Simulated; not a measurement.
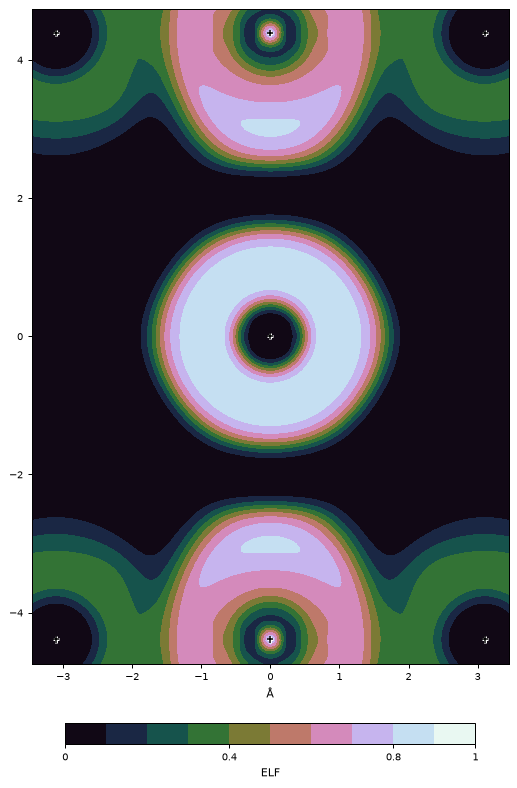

The ELF on a plane through atoms (crosses mark nuclei in the plane).

The calculation used Kohn-Sham DFT of a periodic cell, PBE, built-in PAW.

Candidates:
A. AlNi$_{3}$, a = 3.52 Å, b = 3.52 Å, c = 3.52 Å, α = 90.00°, β = 90.00°, γ = 90.00°. Space group Pm-3m; a cell that goes back to a database of computed crystals (as listed there, or changed since), not necessarily the ambient phase; computed pressure about 7 GPa in this cell; spin-polarised.
B. CsSnI$_{3}$, a = 6.21 Å, b = 6.21 Å, c = 6.21 Å, α = 90.00°, β = 90.00°, γ = 90.00°. Space group Pm-3m.
C. CoSi$_{2}$, a = 5.36 Å, b = 5.36 Å, c = 5.36 Å, α = 90.00°, β = 90.00°, γ = 90.00°. Space group Fm-3m; the program warned that a starting moment wasn't kept; spin-polarised, but the moments vanished.

### Which system is this?

Candidate B: CsSnI$_{3}$ on the (011) plane of the conventional cell, which holds Cs, I and Sn. Sn–I (3.10 Å): the ELF peaks at about 0.65 in the valence shell of I, 1.2 Å from its nucleus, and drops to about 0.30 between the two atoms. Cs–I (4.39 Å): the ELF peaks at about 0.80 in the valence shell of I, 1.4 Å from its nucleus, and drops to about 0 between the two atoms: a largely ionic contact.

Cost: 3 timed runs behind this (PBE single point; inputs of 3 to 5 atoms) took 2.2 to 3.8 s of wall time each, on 2 threads of Intel Xeon 6975P-C (Granite Rapids) or Intel Xeon Platinum 8488C (Sapphire Rapids). The hosts were shared, so the times are rough. The program was a development build.
